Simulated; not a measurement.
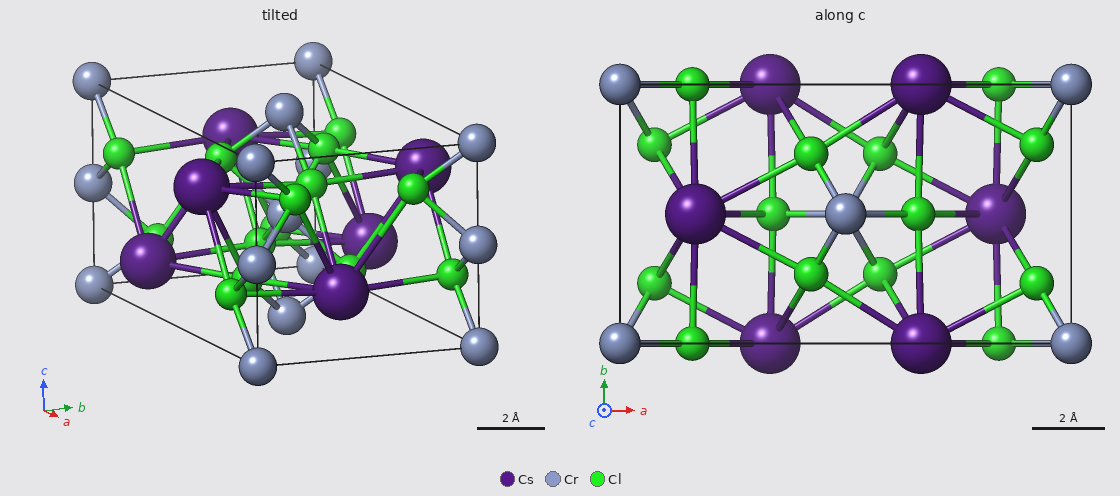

Drawn in the ball-and-stick manner and seen slightly off an axis and along the c axis. The frame is the conventional unit cell; atoms at its boundary are shown with their periodic copies. Cell: a = 12.65 Å, b = 7.26 Å, c = 6.26 Å, α = 90.00°, β = 91.72°, γ = 90.00°.

Starting structure: a structure listed in the Materials Project. Earlier steps of the study may have refined or changed the cell and positions. It went into a calculation with the program.

Explain the picture.

The stoichiometry is CsCrCl3. Its lattice is base-centred monoclinic, its space group C2/m (No. 12). Cell content 4 Cs, 4 Cr, 12 Cl; Z = 4. About every Cs there are twelve Cl in a distorted anticuboctahedral arrangement at about 3.6 to 4.0 Å. Cr is coordinated by six Cl in a distorted octahedral arrangement at about 2.4 to 2.8 Å. Cl bonds to four Cs and two Cr (about 3.6 to 4.0 Å to Cs, 2.4 to 2.8 Å to Cr). With all bonds counted the structure is a three-dimensional framework. Leaving out the bonds to Cs, what remains is CrCl3 chains along [001].

Computed with an electronic-structure code, DFT PBEsol, scalar-relativistic, plane waves, PAW. Settings: a cutoff energy of 420 eV, k-points about 0.17 Å⁻¹ apart, Gaussian smearing of 0.01 eV, collinear spins.

Which atoms carry magnetic moments in this run, and how do they order?

The state reached is antiferromagnetic. Sizes: Cr 3.3 μB; net moment 0.0 μB in the run's cell of 10 atoms.

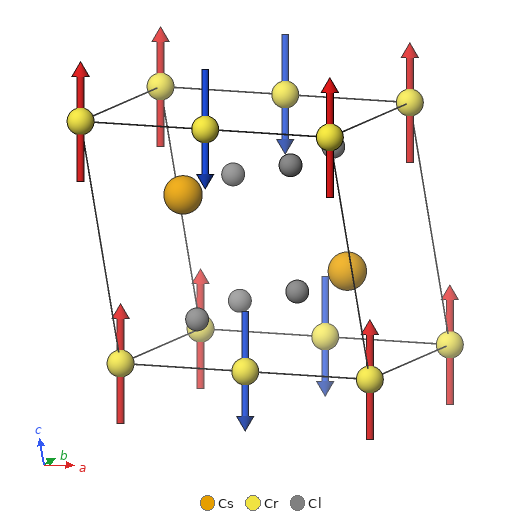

Site moments above 0.25 μB as arrows, small induced ones on non-metal atoms left out (red along the largest or up, blue against, purple across). The run's cell of 10 atoms is drawn in a reduced setting, so axes and origin can differ from the first picture.

What is the electronic character?

A semiconductor at this level, with a gap of 0.15 eV on the k-mesh.

Does this geometry sit at a stationary point of the energy?

No. The largest force is 0.33 eV/Å, on Cl. The pressure is -1.8 GPa, so the cell would contract.

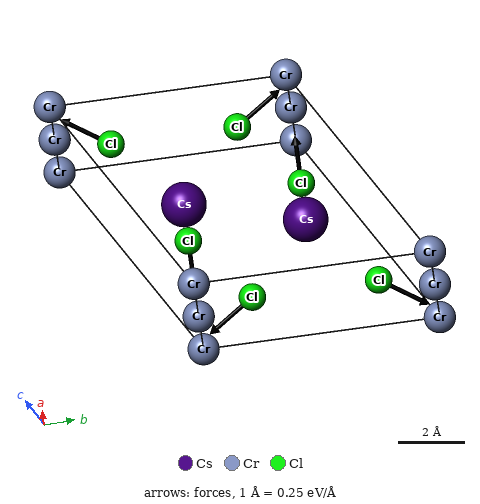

The forces as arrows. The run's cell of 10 atoms is drawn in a reduced setting, so axes and origin can differ from the first picture.

Run time: the PBEsol single point behind this (10 atoms in its input) took 2.1 min of wall time on 2 threads of Intel Xeon Platinum 8488C (Sapphire Rapids), with a peak memory of 2.3 GiB. Launch command: `dft run input.yaml --threads 2 --pin off --max-ram 3584MiB --backend cpu --events-out ev --progress --plain --runs-dir out`. The host was shared, so the time is rough. The program was a development build.
